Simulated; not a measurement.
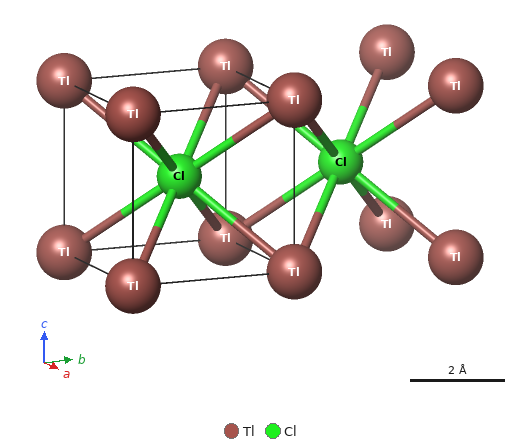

**Figure 1.** The structure (ball-and-stick view of the cell of the calculation, repeated 1 × 2 × 1, seen slightly off an axis).

## Run report: TlCl, single-point calculation

System: TlCl (2 atoms in the cell).
Method: DFT, PBEsol, all-electron LAPW, Dirac equation with spin-orbit coupling; levels and slopes about the band extrema at the converged density.

The structure derives from an entry of the Crystallography Open Database.

**Input file**
```yaml
crystal:
  lattice:
    - [3.7692376585, 0.0, 0.0]
    - [0.0, 3.7692376585, 0.0]
    - [0.0, 0.0, 3.7692376585]
  atoms:
    - { symbol: Tl, position: [0.0, 0.0, 0.0] }
    - { symbol: Cl, position: [0.5, 0.5, 0.5] }
kpoints:
  mp_grid: { grid: [6, 6, 6] }
scf:
  occupations: { method: fixed }
hamiltonian:
  xc: pbesol
  pseudopotentials: { kind: all_electron, lapw: { basis_error: 0.001 } }
magnetization:
  noncollinear: true
  spin_orbit: true
output:
  eigenstates:
    kpoints:
      - [-0.5, -0.5, -0.5]
      - [-0.497000536, -0.5, -0.5]
      - [-0.494001072, -0.5, -0.5]
      - [-0.488002144, -0.5, -0.5]
      - [-0.5, -0.497000536, -0.5]
      - [-0.5, -0.494001072, -0.5]
      - [-0.5, -0.488002144, -0.5]
      - [-0.5, -0.5, -0.497000536]
      - [-0.5, -0.5, -0.494001072]
      - [-0.5, -0.5, -0.488002144]
      - [-0.497879059, -0.497879059, -0.5]
      - [-0.495758117, -0.495758117, -0.5]
      - [-0.491516235, -0.491516235, -0.5]
      - [-0.498268259, -0.498268259, -0.498268259]
      - [-0.496536517, -0.496536517, -0.496536517]
      - [-0.493073035, -0.493073035, -0.493073035]
      - [-0.498775474, -0.498775474, -0.502449052]
      - [-0.497550948, -0.497550948, -0.504898104]
      - [-0.495101896, -0.495101896, -0.509796208]
      - [0.0, 0.0, -0.5]
      - [0.002999464, 0.0, -0.5]
      - [0.005998928, 0.0, -0.5]
      - [0.011997856, 0.0, -0.5]
      - [0.0, 0.002999464, -0.5]
      - [0.0, 0.005998928, -0.5]
      - [0.0, 0.011997856, -0.5]
      - [0.0, 0.0, -0.497000536]
      - [0.0, 0.0, -0.494001072]
      - [0.0, 0.0, -0.488002144]
      - [0.002120941, 0.002120941, -0.5]
      - [0.004241883, 0.004241883, -0.5]
      - [0.008483765, 0.008483765, -0.5]
      - [0.002120941, 0.0, -0.497879059]
      - [0.004241883, 0.0, -0.495758117]
      - [0.008483765, 0.0, -0.491516235]
      - [0.001731741, 0.001731741, -0.498268259]
      - [0.003463483, 0.003463483, -0.496536517]
      - [0.006926965, 0.006926965, -0.493073035]
      - [0.001224526, 0.001224526, -0.502449052]
      - [0.002449052, 0.002449052, -0.504898104]
      - [0.004898104, 0.004898104, -0.509796208]
      - [0.0, 0.0, -0.5]
      - [0.002999464, 0.0, -0.5]
      - [0.005998928, 0.0, -0.5]
      - [0.011997856, 0.0, -0.5]
      - [0.0, 0.002999464, -0.5]
      - [0.0, 0.005998928, -0.5]
      - [0.0, 0.011997856, -0.5]
      - [0.0, 0.0, -0.497000536]
      - [0.0, 0.0, -0.494001072]
      - [0.0, 0.0, -0.488002144]
      - [0.002120941, 0.002120941, -0.5]
      - [0.004241883, 0.004241883, -0.5]
      - [0.008483765, 0.008483765, -0.5]
      - [0.002120941, 0.0, -0.497879059]
      - [0.004241883, 0.0, -0.495758117]
      - [0.008483765, 0.0, -0.491516235]
      - [0.001731741, 0.001731741, -0.498268259]
      - [0.003463483, 0.003463483, -0.496536517]
      - [0.006926965, 0.006926965, -0.493073035]
      - [0.001224526, 0.001224526, -0.502449052]
      - [0.002449052, 0.002449052, -0.504898104]
      - [0.004898104, 0.004898104, -0.509796208]
    de_dk: true
    e_range: [-3, 4.252286405235]
checkpoint:
  read: ck
  post_process_only: true
```

Command:
```bash
dft run input.yaml --threads 1 --pin off --max-ram 3072MiB --backend cpu --events-out ev --progress --plain --runs-dir out
```

**The program's output**
```
LAPW: plane waves up to 6.290 Å⁻¹, error target 1.0e-3 eV per atom; Dirac's equation on spinors; Cl in spheres of 1.488 Å, 15 of its electrons in bands; Tl in spheres of 1.776 Å, 35 of its electrons in bands (how accurate: hamiltonian.pseudopotentials.lapw.basis_error, Limitations)
Engine: dft, aarch64-unknown-linux-gnu
Pseudopotentials: kind: all_electron
Pseudopotential: Tl, LAPW, valence charge 35, lapw/all_electron/dirac/gaussian/Tl, Dirac's equation, gaussian nucleus
Pseudopotential: Cl, LAPW, valence charge 15, lapw/all_electron/dirac/gaussian/Cl, Dirac's equation, gaussian nucleus
Functional definition: PBEsol
  exchange = pbesol_x
  correlation = pbesol_c
non-collinear run that drives no moment, with spin-orbit: no starting moment large enough to seed its density (crystal.atoms[].spin), no starting occupations that ask for one, no magnetisation constraint and no magnetic field, so the semilocal B_xc is pinned to zero
Crystal: 2 atoms, lattice volume = 53.550 Å³
Basis set: ecut = 150.71942865419248 eV, 251 PW (Γ), exchange–correlation at level 2
Bands: 60, of which v1, the nominal top of the filled ones, is band 50 counted from 1 (49 counted from 0)
Symmetry: 48 space group operations + 48 with time reversal
Magnetic group: BNS 221.93 (UNI 1595), of the structure as read, at distance tolerance 3.8e-5 Å
k-points: 20 of 216
Non-local potential: Tl, projectors of the file, none
Non-local potential: Cl, projectors of the file, none
Initial density: read from a saved state, or passed on in memory by an earlier SCF of this step, an earlier step, the calling program or the single point that the run made first
Stability of the state it starts from, as read at its close in the noncollinear treatment: not read negative (Ritz values of 1 − χ₀K, real part plus size of imaginary part, from 0.96 to 0.97, by its mixing steps under the symmetry group of the SCF that read it)
Initial wavefunctions: plane waves of lowest kinetic energy (no species holds an atomic orbital)
Functional: x = pbesol(κ = 0.804, μ = 0.12345679012345678), c = pbesol(β = 0.046)
NSCF: frozen V_eff on 20 k-points
SCF 1: post-processed at a frozen density
NSCF: frozen V_eff on 63 k-points
post-processed at a frozen density (a non-self-consistent diagonalisation pass)
Frozen density: held to its close (this run's Kohn–Sham map moves it by 0.677 times the closing residual that it is held to, a close tighter than 2.5e-8 e/Å³ being held as that figure; up to 4 times is held)
Magnetization: |M| = 0.0000 μB,  M = (+0.0000, +0.0000, +0.0000) μB
Absolute magnetization: 0.0000 μB (∫|m|)
  site 0: m = (+0.0000, +0.0000, +0.0000) μB, |m| = 0.0000 μB  (R = 1.78 Å)
  site 1: m = (+0.0000, +0.0000, +0.0000) μB, |m| = 0.0000 μB  (R = 1.49 Å)
Free energy (F): -564337.597040 eV
Harris-Foulkes:  -564337.597040 eV  (|F-HF|=0.00e0)
Internal energy: -564337.597040 eV  (E = F + TS)
E sigma→0 (E₀):  -564337.597040 eV
Fermi energy:    8.865659 eV
--- Per-component energies (eV) ---
  E_band       = -3485.333643
  E_kinetic    = 651375.168570
  E_xc         = -10990.067447
  E_electrostatic = -1204722.698164  (all electrons and nuclei)
  E_smearing   = -0.000000  (= −TS)
  E_closure    = 0.000000  (closes the sum)
  E_atoms      = -564331.212585  (free atoms, spherical and without spin; not in F)
  Σ components = -564337.597040   (vs F -564337.597040, Δ=0.00e0)
--- Band table (eV; the first three rows and the last of 20) ---
  k-point 0: bands = ["-235.6454", "-235.6454", "-175.9920", "-175.9920", "-174.2990", "-174.2990", "-174.2990", "-174.2990", "-115.9939", "-115.9939", "-101.7078", "-101.7078", "-101.7078", "-101.7078", "-101.7058", "-101.7058", "-97.1085", "-97.1085", "-97.1074", "-97.1074", "-97.1074", "-97.1074", "-97.1055", "-97.1055", "-76.3507", "-76.3507", "-56.0620", "-56.0620", "-56.0620", "-56.0620", "-5.2672", "-5.2672", "-2.2973", "-2.2973", "-2.2973", "-2.2973", "-0.1609", "-0.1609", "-0.1609", "-0.1609", "0.0273", "0.0273", "4.1267", "4.1267", "6.9023", "6.9023", "7.1117", "7.1117", "7.1117", "7.1117", "15.2073", "15.2073", "16.3487", "16.3487", "16.3487", "16.3487", "17.3935", "17.3935", "17.3935", "17.3935"]
  k-point 1: bands = ["-235.6454", "-235.6454", "-175.9920", "-175.9920", "-174.2990", "-174.2990", "-174.2990", "-174.2990", "-115.9939", "-115.9939", "-101.7078", "-101.7078", "-101.7078", "-101.7078", "-101.7058", "-101.7058", "-97.1085", "-97.1085", "-97.1074", "-97.1074", "-97.1074", "-97.1074", "-97.1055", "-97.1055", "-76.3507", "-76.3507", "-56.0622", "-56.0622", "-56.0619", "-56.0619", "-5.1958", "-5.1958", "-2.2985", "-2.2985", "-2.2875", "-2.2875", "-0.1621", "-0.1621", "-0.1438", "-0.1438", "0.0083", "0.0083", "3.8169", "3.8169", "7.0629", "7.0629", "7.2270", "7.2270", "7.3534", "7.3534", "14.0086", "14.0086", "15.8676", "15.8676", "16.5045", "16.5045", "16.9604", "16.9604", "18.1686", "18.1686"]
  k-point 2: bands = ["-235.6454", "-235.6454", "-175.9920", "-175.9920", "-174.2990", "-174.2990", "-174.2990", "-174.2990", "-115.9939", "-115.9939", "-101.7078", "-101.7078", "-101.7078", "-101.7078", "-101.7058", "-101.7058", "-97.1085", "-97.1085", "-97.1074", "-97.1074", "-97.1074", "-97.1074", "-97.1055", "-97.1055", "-76.3507", "-76.3507", "-56.0627", "-56.0627", "-56.0619", "-56.0619", "-5.0445", "-5.0445", "-2.3010", "-2.3010", "-2.2724", "-2.2724", "-0.1692", "-0.1692", "-0.1132", "-0.1132", "-0.0236", "-0.0236", "3.2764", "3.2764", "7.3487", "7.3487", "7.4705", "7.4705", "8.0877", "8.0877", "11.8470", "11.8470", "15.0502", "15.0502", "16.1511", "16.1511", "16.9081", "16.9081", "20.4381", "20.4381"]
  k-point 19: bands = ["-235.6454", "-235.6454", "-175.9920", "-175.9920", "-174.2990", "-174.2990", "-174.2990", "-174.2990", "-115.9938", "-115.9938", "-101.7078", "-101.7078", "-101.7078", "-101.7078", "-101.7058", "-101.7058", "-97.1085", "-97.1085", "-97.1074", "-97.1074", "-97.1074", "-97.1074", "-97.1055", "-97.1055", "-76.3509", "-76.3509", "-56.0632", "-56.0632", "-56.0632", "-56.0632", "-4.6064", "-4.6064", "-2.2781", "-2.2781", "-2.2781", "-2.2781", "-0.2550", "-0.2550", "-0.0145", "-0.0145", "-0.0145", "-0.0145", "6.5252", "6.5252", "6.5579", "6.5579", "6.5579", "6.5579", "6.7564", "6.7564", "10.1179", "10.1179", "11.4122", "11.4122", "11.4122", "11.4122", "21.7698", "21.7698", "21.7698", "21.7698"]
```

**Results in brief**

```tsv
quantity	value
outcome	converged
space group (tolerance 0.01 Å)	Pm-3m (221)
electrons in bands (core shells apart)	50
free energy	−564337.5970 eV
Fermi energy	8.866 eV
gap on the k-point mesh	1.25 eV
net moment of the cell	0.00 μB
integrated absolute moment	0.00 μB
hardware	1 thread of Arm Neoverse V1, 24 GiB of memory available, shared host
wall time	60 s
peak memory	0.41 GiB
```
